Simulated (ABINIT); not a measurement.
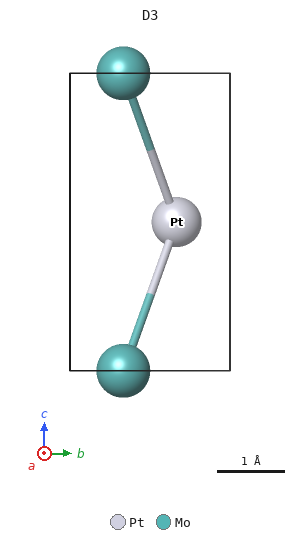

Solid MoPt (set up in P-6m2), relaxed (cell and atoms) with several dispersion corrections. The picture shows the result with D3. A ball-and-stick model of the cell of the calculation, seen along the a axis.

Computed with ABINIT 10.8.3: PBE, JTH PAW PBE v2.0. (plane-wave cutoff 435.4 eV; k-point mesh 11 × 11 × 6; occupations fermi-dirac; smearing width 0.05 eV; optimiser LBFGS; force threshold 0.05 eV/Å; no spin polarisation)

| dispersion correction | volume (Å³/atom) | a (Å) | c (Å) |
| --- | --- | --- | --- |
| D4 | ? | ? | ? |
| D3 | 15.088 | 2.786 | 4.488 |
| none | 15.512 | 2.814 | 4.524 |
| D3(BJ) | 15.073 | 2.784 | 4.490 |

Question: One row is withheld. What does the calculation give there?

Answer: With D4 the volume falls between D3 (15.088) and none (15.512). The calculation gives 15.142 Å³/atom (a = 2.789 Å, c = 4.495 Å). In order of volume: D3(BJ) < D3 < D4 < none; the spread is 2.9 %.

Each member starts from this one structure; whether another phase lies lower wasn't checked.

Wall time of the runs with 2 atoms in the input: PBE cell relaxation, 95 s; PBE+D3(BJ) cell relaxation, 2.8 min; PBE+D3 cell relaxation, 2.8 min; PBE+D4 cell relaxation, 2.8 min. They ran on one thread of Arm Neoverse V1. The times give a sense of scale, and aren't a controlled comparison. The hosts were shared with other jobs, which can slow a run.
